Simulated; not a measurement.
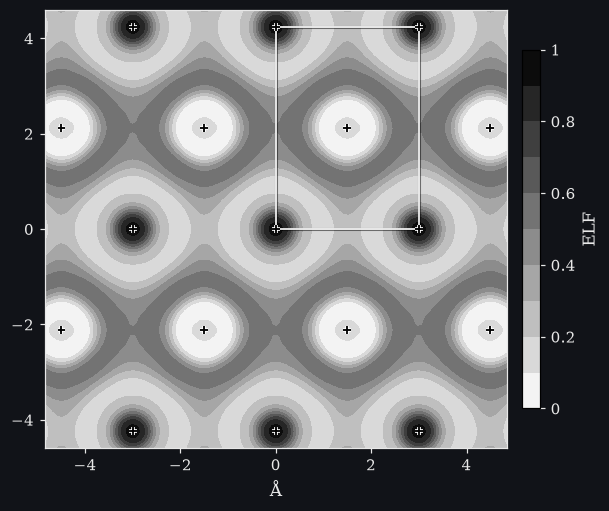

The ELF on a plane through atoms (crosses mark nuclei in the plane).

These are results of Kohn-Sham DFT of a periodic cell, r2SCAN50, built-in PAW, not measurements.

Candidates:
A. InPd, a = 3.27 Å, b = 3.27 Å, c = 3.27 Å, α = 90.00°, β = 90.00°, γ = 90.00°. Space group Pm-3m; a cell that goes back to a database of computed crystals (as listed there, or changed since), not necessarily the ambient phase; computed pressure about −5 GPa in this cell.
B. AlCu, a = 3.00 Å, b = 3.00 Å, c = 3.00 Å, α = 90.00°, β = 90.00°, γ = 90.00°. Space group Pm-3m; a cell that goes back to a database of computed crystals (as listed there, or changed since), not necessarily the ambient phase.

Which candidate gave the map?

Answer. Candidate B: AlCu on the (101̄) plane of the conventional cell, which holds Cu and Al. Al–Cu (2.60 Å): the ELF is about 0.40 at the midpoint.

Timing: of two timed runs behind this (r2SCAN50 single point; inputs of 2 atoms), the shorter needed 10 s of wall time and the longer 16 s, on one NVIDIA H100 GPU, with 2 threads of AMD EPYC 7R13 (Zen 3). The hosts were shared, and the program was a development build.
